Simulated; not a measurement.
Given this structure:

```
CELL_PARAMETERS angstrom
9.43481 0.00000 0.00000
0.00000 3.41071 0.00000
-3.86311 0.00000 6.85453
ATOMIC_POSITIONS crystal
Nb 0.84319 0.50000 0.30418
Nb 0.15681 0.50000 0.69582
As 0.64148 0.00000 0.02851
As 0.35852 0.00000 0.97149
As 0.09486 0.00000 0.39321
As 0.90514 0.00000 0.60679
Nb 0.34319 0.00000 0.30418
Nb 0.65681 0.00000 0.69582
As 0.14148 0.50000 0.02851
As 0.85852 0.50000 0.97149
As 0.59486 0.50000 0.39321
As 0.40514 0.50000 0.60679
```

> Give a crystallographic description of this input.

The solid is NbAs$_{2}$. It belongs to space group C2/m (No. 12) and has a base-centred monoclinic lattice. Cell content 4 Nb, 8 As; Z = 4. Nb is coordinated by eight As at 2.68 to 2.76 Å. As takes two kinds of site: 4i with three Nb and one As (2.68 to 2.69 Å to Nb, 2.48 Å to As); 4i with five Nb at 2.72 to 2.76 Å. Some metal-metal contacts may not be counted. The bonds build a three-dimensional framework.

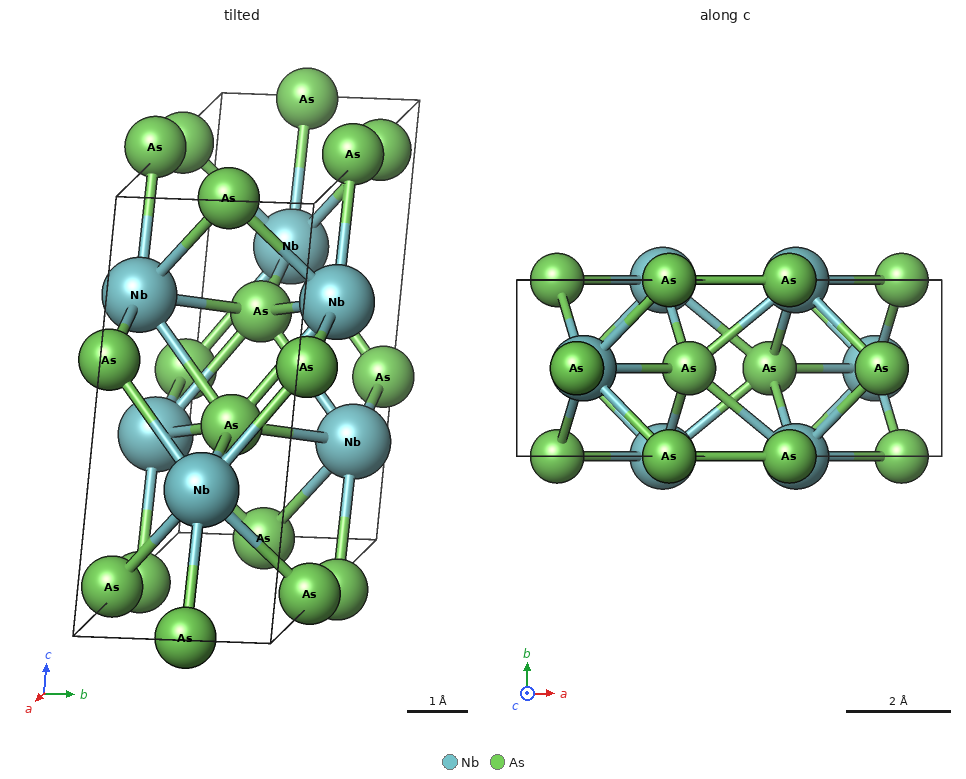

View slightly off an axis and along the c axis, drawn as a ball-and-stick model. The wireframe shows the conventional unit cell. Colours: niobium teal, arsenic green.

Provenance: a structure as deposited in the Crystallography Open Database. Relaxation method: DFT PBE, scalar-relativistic, plane waves, PAW.

A run of the PBE cell relaxation behind this (6 atoms in its input) took 90 s (wall time) on 2 threads of Intel Xeon 6975P-C (Granite Rapids), with a peak memory of 1.2 GiB. Launch command: `dft run input.yaml --threads 2 --pin off --max-ram 5120MiB --backend cpu --events-out ev --progress --plain --runs-dir out`. The host was shared, so the time is rough. The program was a development build.
